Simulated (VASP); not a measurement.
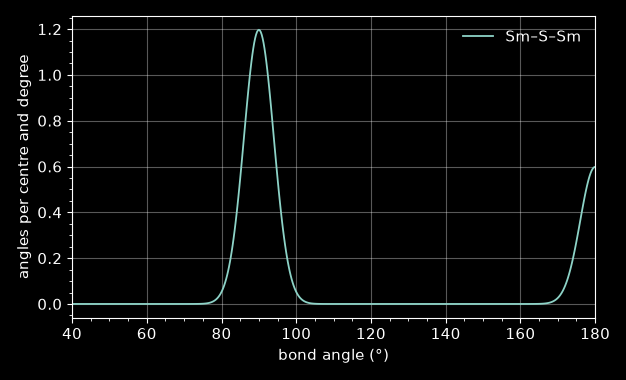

Bond-angle distributions computed from the structure of SmS; each angle is a Gaussian of σ = 4.0°. Bonds counted: S–Sm up to 3.70 Å. It is based on an entry of the Crystallography Open Database, as set up for an electronic-structure calculation.

> Give the groups of angles for each curve.

Sm–S–Sm: 90° (12 per centre); 180° (3 per centre)

> What coordination geometry do the angles point to, counting the bonds named above alone?

S has 6 Sm neighbours in an octahedral arrangement.

The structure has space group Fm-3m (No. 225); other forms of this composition would give other results.

The PBEsol single point behind this (2 atoms in its input) took 2 min (wall time) on one MPI rank of Intel Xeon Platinum 8488C (Sapphire Rapids). The host was shared with other jobs, which can slow a run.
